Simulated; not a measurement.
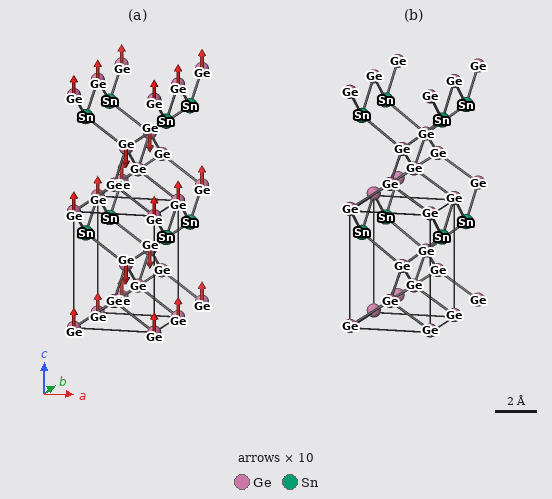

The structure of solid SnGe₃ (set up in P-4m2) before (left) and after (right) a relaxation, at one scale. The red arrows give the displacements (the part carried along by the change of the cell is left out), magnified 10 times.

A ball-and-stick model of the cell of the calculation, repeated 1 × 2 × 2 with one cell outlined, seen slightly off an axis.

Case: 3 of 4 Sn sites taken by Ge, cell and atoms relaxed.

Computed with DFT r2SCAN, scalar-relativistic, plane waves, PAW.

Input
```yaml
crystal:
  lattice:
    - [2.9481461952, 2.9481461952, 0.0]
    - [-2.9481461952, 2.9481461952, 0.0]
    - [0.0, 0.0, 5.8962923905]
  atoms:
    - { symbol: Ge, position: [0.5, 0.5, 0.5] }
    - { symbol: Ge, position: [0.0, 0.0, 0.0] }
    - { symbol: Ge, position: [0.5, 0.0, 0.25] }
    - { symbol: Sn, position: [0.0, 0.5, 0.75] }
basis:
  ecutwfc: 500
kpoints:
  mp_grid: { grid: [10, 10, 8] }
hamiltonian:
  xc: r2scan
scf:
  occupations: { method: gaussian, width: 0.1 }
output:
  forces: true
  stress: true
  eigenvalues: true
relax:
  adjacent_minimum: "off"
  f_tol: 0.015
  max_steps: 60
  cell: { stress_tol: 0.15 }
```

Run as
```bash
dft run input.yaml --threads 1 --pin off --max-ram 2560MiB --backend cpu --events-out ev --progress --plain --runs-dir out
```

Q: What changed between the two?

A: After 4 accepted moves (5 points after the start) the energy has fallen by 35.7 meV per atom. Largest force component: 1.4 eV/Å at the start, 0.006 eV/Å at the end. The pressure goes from 1.09 to −0.07 GPa. At 1 point the geometry stayed and the basis and grid were re-selected for the new cell (energy shift of less than 0.05 meV per atom at most each time). The largest moves relative to the cell, 0.10 Å, are those of Ge1 and Ge2. Ge1 goes along −c. Sn stays in place. Cell: a = b 4.169 → 4.172 Å (+0.1 %), c 5.896 → 5.930 Å (+0.6 %). Volume +0.7 %. Near-neighbour distances that change, for instance: Ge1–Sn4 2.553 → 2.621 Å, Ge1–Ge3 2.553 → 2.501 Å. Among the angles between lasting bonds that change: Sn4–Ge1–Sn4 109.5° → 105.5°, Ge1–Sn4–Ge1 109.5° → 105.5°, Ge3–Ge1–Ge3 109.5° → 113.1°. The space group stays P-4m2 (No. 115).

Cost: the r2SCAN cell relaxation behind this (4 atoms in its input) took 14 min of wall time on one thread of AMD EPYC (Zen 3), with a peak memory of 0.77 GiB. The host was shared, so the time is rough. The program was a development build.
